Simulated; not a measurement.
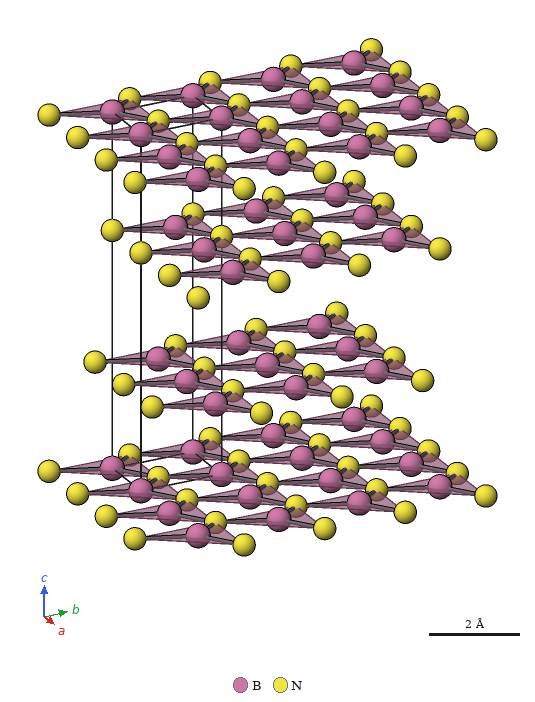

Figure 1. The structure as given in the input (polyhedral view of the cell 3 times as large as that of the calculation, set on its symmetry axes, repeated 3 × 3 × 1, seen slightly off an axis; polyhedra are completed across the faces of the cell).

## Single-point calculation of BN

System: BN (2 atoms in the cell).
Method: DFT LDA+D3(BJ), scalar-relativistic, plane waves, PAW, no spin polarisation.

The structure derives from a Materials Project entry. Figures and captions count atoms from 1; the log counts them from 0 in places.

## Log
```
Warning: the engine holds no damping parameters fitted to this dispersion correction and functional, so the run takes those fitted to pbe (hamiltonian.dispersion, under Limitations)
Engine: dft, x86_64-unknown-linux-gnu
Pseudopotentials: kind: paw
Pseudopotential: B, paw, valence charge 3, recommended cutoff 420 eV (normal), B.paw
Pseudopotential: N, paw, valence charge 5, recommended cutoff 420 eV (normal), N.paw
Functional definition: SPW92
  exchange = slater_x
  correlation = pw_c
Crystal: 2 atoms, lattice volume = 15.065 Å³
Basis set: ecut = 520 eV, 419 PW (Γ)
Bands: 8, of which v1, the nominal top of the filled ones, is band 4 counted from 1 (3 counted from 0)
Symmetry: 6 space group operations
Space group: R3m (ITA 160), of the structure as read, at distance tolerance 2.5e-5 Å
k-points: 189 of 1728 (time reversal used)
Non-local potential: B, projectors of the file, l = 0: 2, l = 1: 2, l = 2: 1
Non-local potential: N, projectors of the file, l = 0: 2, l = 1: 2, l = 2: 1
PAW form: soft (Blöchl's): semilocal exchange-correlation on the pseudo side does not see the compensation charge
PAW frozen core: B, regenerated for the run's functional, and the local potential with it (the file was generated under x = pbe(κ = 0.804, μ = 0.2195149727645171), c = pbe(β = 0.06672455060314922))
PAW frozen core: N, regenerated for the run's functional, and the local potential with it (the file was generated under x = pbe(κ = 0.804, μ = 0.2195149727645171), c = pbe(β = 0.06672455060314922))
PAW one-centre angular grid: B, 110 points (default); XC on 64 Gauss nodes
PAW one-centre angular grid: N, 110 points (default); XC on 64 Gauss nodes
Initial density: superposition of atomic densities (neutral atoms: chi_scale 0, normalization atom), corrected by the library's trained network
Initial wavefunctions: pseudopotential atomic-orbital guess
Functional: x = slater, c = lda
SCF iter   1: F=—  HF=-526.587618 eV  |F-HF|=—  |Δ(HF+E_count)|=         —  Δρ=1.00e-2  dr2=1.09e-2  ethr=1.77e-3  ⟨swp⟩=4.0  Hψ=9813  notcnv=0
preconditioner: auto → none  [insulator: Δε(μ)=3.210 eV  Ē_g=18.810 eV  σ=0.050 eV  W_gap=1.00  n_scr=2 (ndim 8)  ℏωp=27.1 eV  f_vac=0.000  D(μ)=0.00/eV (n_scr^D=0)  ε∞_Penn≈3.1]
SCF iter   2: F=—  HF=-526.585135 eV  |F-HF|=—  |Δ(HF+E_count)|=   2.48e-3  Δρ=4.36e-3  dr2=1.26e-3  ethr=1.36e-4  ⟨swp⟩=2.2  Hψ=3803  notcnv=0
SCF iter   3: F=—  HF=-526.584752 eV  |F-HF|=—  |Δ(HF+E_count)|=   3.83e-4  Δρ=1.84e-3  dr2=2.00e-4  ethr=1.58e-5  ⟨swp⟩=2.6  Hψ=2310  notcnv=0
SCF iter   4: F=—  HF=-526.584703 eV  |F-HF|=—  |Δ(HF+E_count)|=   4.95e-5  Δρ=4.76e-4  dr2=1.28e-5  ethr=2.51e-6  ⟨swp⟩=1.0  Hψ=1516  notcnv=0
SCF iter   5: F=—  HF=-526.584700 eV  |F-HF|=—  |Δ(HF+E_count)|=   2.29e-6  Δρ=5.57e-5  dr2=1.87e-7  ethr=1.61e-7  ⟨swp⟩=1.5  Hψ=1842  notcnv=0
SCF iter   6: F=-526.584700 eV  HF=-526.584700 eV  |F-HF|=8.98e-12  |Δ(HF+E_count)|=   5.08e-9  Δρ=4.71e-6  dr2=1.04e-9  ethr=1.25e-9  ⟨swp⟩=8.3  Hψ=9459  notcnv=0
SCF 1 converged in 6 iterations: F = -526.584700 eV  dr2 = 1.04e-9
  greatest PAW one-centre occupation: 0.787 electrons in one spin orbital (limit 2), on the N atom at site 1 (counted from 0), in its partial waves of l = 0
SCF converged after 6 iterations
Free energy (F): -526.584700 eV
Harris-Foulkes:  -526.584700 eV  (|F-HF|=8.98e-12)
Internal energy: -526.584700 eV  (E = F + TS)
E sigma→0 (E₀):  -526.584700 eV
Fermi energy:    8.517644 eV
--- Per-component energies (eV) ---
  E_band       = -3.064196
  E_kinetic    = 182.105985
  E_local      = -257.420673  (includes V_loc(G=0)·N_el)
  E_nonlocal   = 59.685383
  E_hartree    = 75.191646
  E_xc         = -91.087077
  E_vxc        = -113.597330  (∫ρ·V_xc dr)
  E_paw        = -191.602874  (= ΣΔE_a)
  E_vpaw       = -24.221015  (= ΣTr[D̂ρ^β])
  E_aug_tail   = 0.000007  (compensation charges beyond the density's cutoff)
  E_ewald      = -303.234641
  E_disp       = -0.348336  (pairwise vdW)
  E_core_change = 0.125878  (= ΣΔE_core)
  E_smearing   = -0.000000  (= −TS)
  E_closure    = 0.000000  (closes the sum)
  Σ components = -526.584700   (vs F -526.584700, Δ=0.00e0)
--- Forces (eV/Å), atoms counted from 1 ---
  atom   1  B     -0.00000000     0.00000000     0.20284867
  atom   2  N     -0.00000000    -0.00000000    -0.20284579
  max |Σ_I F_I| component: 2.88e-6 eV/Å
--- Stress (GPa, compression-positive) ---
      -24.605638       0.000000      -0.000000
        0.000000     -24.605638      -0.000000
       -0.000000      -0.000000       9.115643
  P = ⅓ Tr σ = -13.3652 GPa (-133.652 kbar)
--- Band table (eV; the first three rows and the last of 189) ---
  k-point 0: bands = ["-11.2425", "4.3859", "5.3406", "5.3406", "13.5181", "17.9886", "17.9886", "19.2253"]
  k-point 1: bands = ["-11.0970", "4.4595", "4.7912", "5.1014", "13.8316", "17.8487", "18.5478", "18.8821"]
  k-point 2: bands = ["-10.6680", "3.3394", "4.5165", "4.7575", "14.5255", "17.3090", "18.3120", "20.0712"]
  k-point 188: bands = ["-10.0461", "-0.6817", "5.2064", "5.2064", "17.6409", "17.6409", "18.2942", "19.0032"]
```

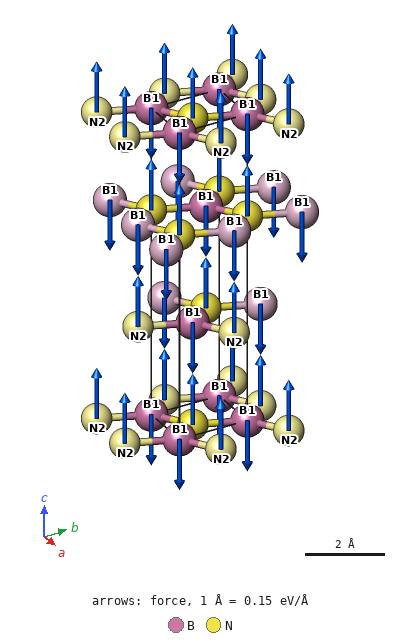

Figure 2. Forces on the atoms as blue arrows (ball-and-stick view of the cell 3 times as large as that of the calculation, set on its symmetry axes, seen slightly off an axis; neighbours outside the cell are drawn fainter; atoms are numbered from 1 in the order of the input). The largest act on B1 (0.20 eV/Å); N2 (0.20 eV/Å). The geometry is not a stationary point of this energy.

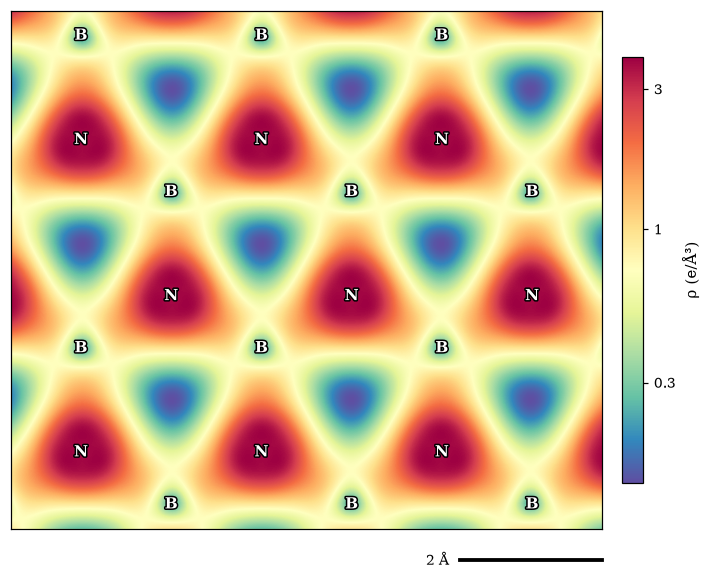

Figure 3. Valence pseudo-density on the (001) plane of the conventional cell. Atoms in the plane: B and N. B–N (1.46 Å): ρ is about 1.7 e/Å³ halfway. Away from the nuclei the density in this plane falls to 0.14 e/Å³ at its lowest. Core electrons are frozen (PAW), so the fields are smoothed inside the atomic spheres.

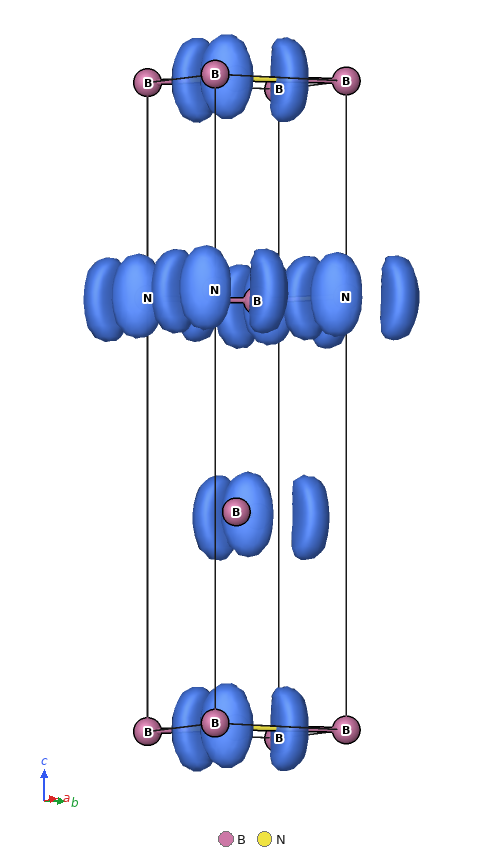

Figure 4. Isosurface of the ELF at 0.85 (blue), seen at an oblique angle. Only the valence region is drawn (cores and ρ < 0.01 e/Å³ removed). Sticks mark near contacts. The outline is the cell set on symmetry axes. Values along the shortest contacts: B–N (1.46 Å): the ELF peaks at about 0.95 between the atoms, which marks a shared but strongly polarised pair.

The run was set up as follows.

## Input file
```yaml
crystal:
  lattice:
    - [1.26605, 0.7309543083, 2.7132333333]
    - [-1.26605, 0.7309543083, 2.7132333333]
    - [0.0, -1.4619086166, 2.7132333333]
  atoms:
    - { symbol: B, position: [3.84556e-05, 3.84556e-05, 3.84556e-05] }
    - { symbol: "N", position: [0.3323945444, 0.3323945444, 0.3323945444] }
basis:
  ecutwfc: 520.0
kpoints:
  mp_grid: { grid: [12, 12, 12] }
hamiltonian:
  xc: lda
  dispersion: d3bj
scf:
  occupations: { method: gaussian, width: 0.05 }
output:
  forces: true
  stress: true
  eigenvalues: true
  write_density: true
  write_potential: true
  elf: true
  volumetric_format: npy
```

Launch command:
```bash
dft run input.yaml --threads 1 --pin off --max-ram 2048MiB --backend cpu --events-out ev --progress --plain --runs-dir out
```

## Results in brief

| quantity | value |
| --- | --- |
| outcome | converged |
| space group (tolerance 0.01 Å) | R3m (160) |
| electrons treated | 8 |
| free energy | −526.5847 eV |
| Fermi energy | 8.518 eV |
| gap on the k-point mesh | 3.30 eV |
| pressure | −13.37 GPa |
| largest force (length of the vector) | 0.203 eV/Å |
| hardware | 1 thread of AMD EPYC (Zen 3), 32 GiB of memory available, shared host |
| wall time | 7.5 s |
| peak memory | 0.38 GiB |

Notes on the run: the dispersion correction has no parameters fitted for this combination and takes those fitted for PBE.
